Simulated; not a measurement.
# HfN: what the fields show

Input file:

```
crystal:
  lattice:
    - [0.0, 2.259, 2.37195]
    - [2.259, 0.0, 2.37195]
    - [2.259, 2.259, 0.0]
  atoms:
    - { symbol: Hf, position: [0.0, 0.0, 0.0] }
    - { symbol: "N", position: [0.5, 0.5, 0.5] }
basis:
  ecutwfc: 420
kpoints:
  mp_grid: { grid: [18, 18, 18] }
hamiltonian:
  xc: pbesol
scf:
  occupations: { method: gaussian, width: 0.15 }
output:
  forces: true
  stress: true
  eigenvalues: true
  write_density: true
  write_potential: true
  elf: true
  volumetric_format: npy
```

Command:

```sh
dft run input.yaml --threads 1 --pin off --max-ram 2560MiB --backend cpu --events-out ev --progress --plain --runs-dir out
```

Below, planes, directions and counts refer to the conventional cell (a = 3.19 Å, b = 3.19 Å, c = 4.74 Å, α = 90.00°, β = 90.00°, γ = 90.00°).

Space group I4/mmm; changed on purpose from its base cell (strain +0.000 along x and y, +0.050 along z, atoms carried along); computed pressure about −14 GPa in this cell; computed without spin polarisation.

The calculation used DFT PBEsol, scalar-relativistic, plane waves, PAW.

Core electrons are frozen (PAW), and the valence fields are smoothed inside the atomic spheres.

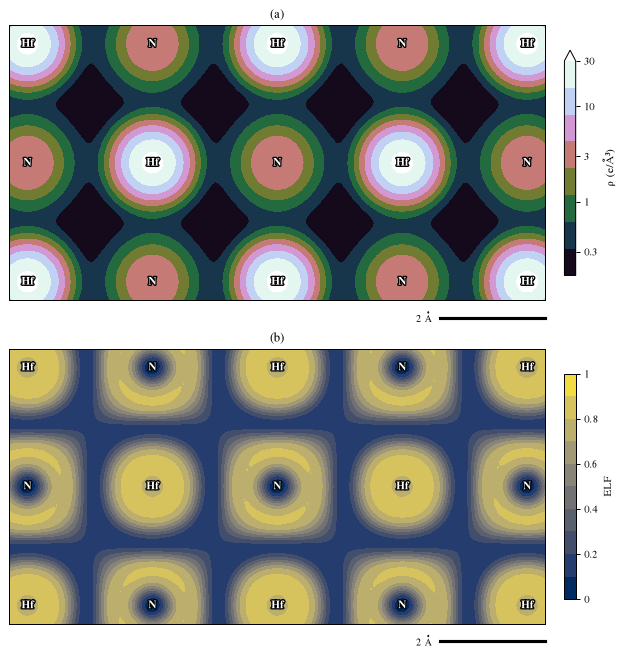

Figure 1. (a) valence pseudo-density; (b) ELF on the (110) plane of the conventional cell.

**What does the map show?**

- The section cuts through Hf and N sites.
- Hf–N (2.26 Å): ρ is about 0.52 e/Å³ halfway; the ELF peaks at about 0.80 in the valence shell of N, 0.6 Å from its nucleus, and is about 0.15 at the midpoint; no shared electron pair shows on this line.
- Hf–N (2.37 Å): ρ is about 0.39 e/Å³ halfway; the ELF peaks at about 0.80 in the valence shell of N, 0.7 Å from its nucleus, and is about 0.15 at the midpoint: no shared electron pair shows on this line.
- Hf–Hf (3.28 Å): the density is about 0.17 e/Å³ at the midpoint; the ELF is about 0.15 at the midpoint; no shared electron pair shows on this line.
- Between the atoms the lowest density in this plane is 0.17 e/Å³.
- The features right at Hf lie inside the PAW spheres, where the map follows smoothed inner orbitals and isn't to be read closely.

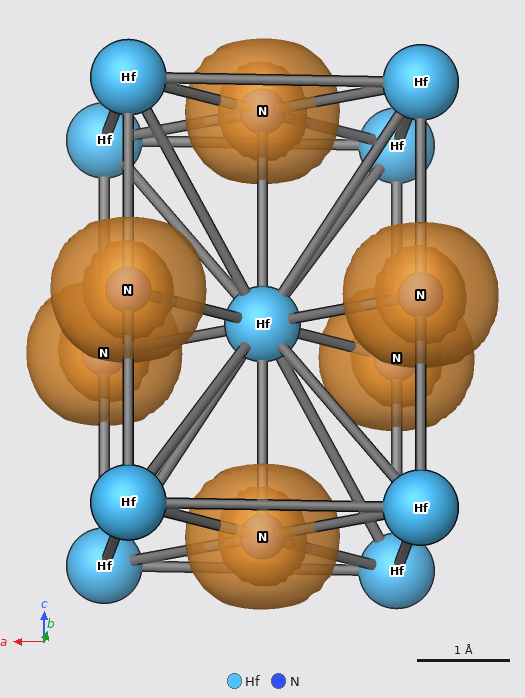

Figure 2. Isosurface of the electron localisation function at 0.75 (orange), seen at an oblique angle. Core shells and regions of very low density are left out. Sticks mark near contacts.

**Where are the electrons localised?**

The surface consists of two regions wrapped around N (the valence shell of each), counted in one cell of 4 atoms. Regions shared between cells count once. Along the contacts the grid gives the following. Hf–Hf (3.19 Å): the ELF is about 0.15 at the midpoint (no localised pair shows between them).

**Does the calculation make it a metal, or give it a gap?**

It has no gap at the Fermi level in this calculation.

Timing: the PBEsol single point behind this (2 atoms in its input) needed 17 s of wall time on one thread of Arm Neoverse V1, with a peak memory of 0.45 GiB. The host was shared, and the program was a development build.
